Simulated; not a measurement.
Given this structure:

```yaml
crystal:
  lattice:
    - [3.82208, 0.00000, 0.00000]
    - [0.00000, 3.82208, 0.00000]
    - [0.00000, 0.00000, 8.53418]
  atoms:
    - { symbol: Ti, position: [0.00000, 0.00000, 0.00000] }
    - { symbol: Al, position: [0.50000, 0.50000, 0.00000] }
    - { symbol: Al, position: [0.00000, 0.50000, 0.25000] }
    - { symbol: Al, position: [0.50000, 0.00000, 0.25000] }
    - { symbol: Ti, position: [0.50000, 0.50000, 0.50000] }
    - { symbol: Al, position: [0.00000, 0.00000, 0.50000] }
    - { symbol: Al, position: [0.50000, 0.00000, 0.75000] }
    - { symbol: Al, position: [0.00000, 0.50000, 0.75000] }
```

Interpret the file: composition, symmetry and coordination.

Answer. The solid is TiAl₃. The lattice is body-centred tetragonal and the space group I4/mmm (No. 139). The cell comprises 2 formula units: 2 Ti, 6 Al. About every Ti there are twelve Al in a cuboctahedral arrangement at 2.70 to 2.86 Å. Al is linked to eight Al and four Ti in a cuboctahedral arrangement (2.70 to 2.86 Å to Al, 2.70 to 2.86 Å to Ti). The bonds build a three-dimensional framework.

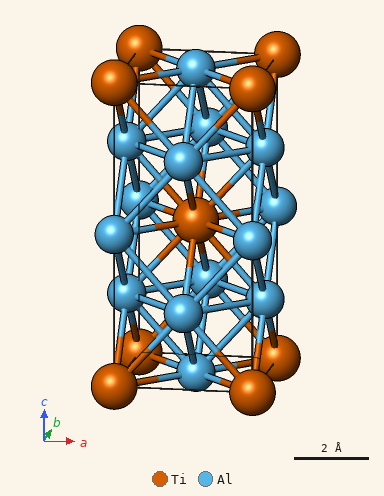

A ball-and-stick rendering, viewed slightly off an axis. One conventional unit cell is outlined, and atoms on its boundary appear in each equivalent place. Colours: titanium orange, aluminium blue.

The initial geometry was a structure listed in the Materials Project. Earlier steps of the study may have refined or changed the cell and positions. A calculation with the program used it as input.

The PBEsol single point behind this (4 atoms in its input) took 12 s of wall time on one thread of Intel Xeon Platinum 8488C (Sapphire Rapids), with a peak memory of 0.65 GiB. Command: `dft run input.yaml --threads 1 --pin off --max-ram 3072MiB --backend cpu --events-out ev --progress --plain --runs-dir out`. The host was shared, and the program was a development build.
